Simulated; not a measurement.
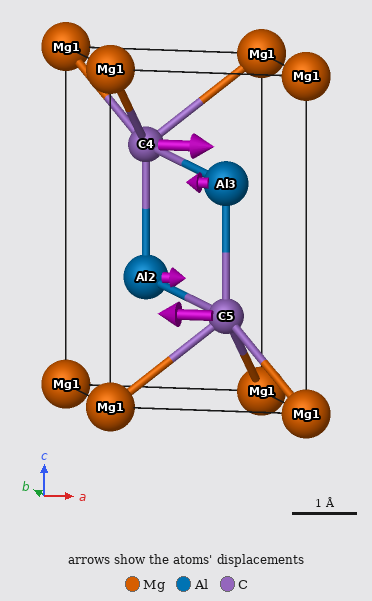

Normal modes of a crystal of MgAl2C2 relaxed at 25 GPa, space group P-3m1 (No. 164), at the zone centre. The optical levels lie at 317 (×2), 355 (×2), 416, 468, 538, 663, 767 (×2), 769 (×2) cm⁻¹. One mode is drawn. The purple arrows are the displacements of the atoms (eigenvector over the root of the mass), of arbitrary overall length and sign. Style: ball-and-stick. Shown: the cell of the calculation, slightly off an axis. Only the shorter bonds are drawn.

Method: DFT LDA, scalar-relativistic, plane waves, PAW. Set-up: plane-wave cutoff 420 eV; k-point mesh 12 × 12 × 6; occupations fixed; target pressure 25 GPa; no spin polarisation.

Frequencies are those without the non-analytic (LO–TO) term.

Q: Which of these frequencies is the drawn mode's?

A: The level at 769 cm⁻¹. This is the E_g mode (doubly degenerate; one member of the set is drawn), the highest optical level, Raman-active by symmetry. The Mg atoms stay at rest; atoms of one kind move against one another, with no net shift of any sublattice; it stretches short Al–C bonds (1.92 Å); the kinetic energy is shared as C 72 %, Al 28 %.

Cost: the LDA phonon run behind this needed 3.8 min on one thread of Arm Neoverse V2, with a peak memory of 1.3 GiB. Command: `dft run input.yaml --threads 1 --pin off --max-ram 3072MiB --backend cpu --events-out ev --progress --plain --runs-dir out`. The host was shared with other jobs. The program was a development build.
